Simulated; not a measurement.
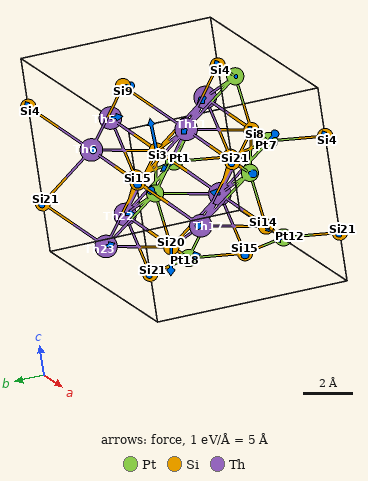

Starting geometry of a defect cell of composition Th8Si8Pt7 (coarse preliminary run) with the computed forces as blue arrows. A ball-and-stick model of the cell of the calculation, reduced to other axes, seen from a free direction. Lengths and directions refer to the drawn axes.

Case: one Pt removed, atoms relaxed.

Theory: DFT PBE, scalar-relativistic, plane waves, PAW. Set-up: plane-wave cutoff 420 eV; k-point mesh 4 × 4 × 4; occupations gaussian; smearing width 0.05 eV; no spin polarisation; atoms relaxed in a fixed cell; force threshold 0.03 eV/Å; at most 30 steps.

### What follows when this structure is relaxed?

It isn't relaxed: the largest force vector, on a Si atom, is 0.29 eV/Å. The atoms end up moving mostly along the starting forces (cosine between the two patterns 0.87). Over 3 geometry steps the energy falls by 42.9 meV per cell of the calculation. The largest force component goes from 0.27 to 0.029 eV/Å. A Si atom moves most: 0.066 Å roughly along [−2 −1 3]. Largest moves by element: Si 0.066 Å, Th 0.037 Å, Pt 0.027 Å. The cell stays as it was. Among the contacts that change: Si–Th 3.266 → 3.306 Å, Pt–Th 3.211 → 3.249 Å, Si–Th 3.179 → 3.143 Å, Pt–Si 2.430 → 2.465 Å. Cost: 3.3 min on 8 threads of Arm Neoverse V2, on a shared host, peak memory 4.3 GiB.

Limits of the set-up: the periodic images lie only 8.0 Å apart, so the values are limited by the cell's size.
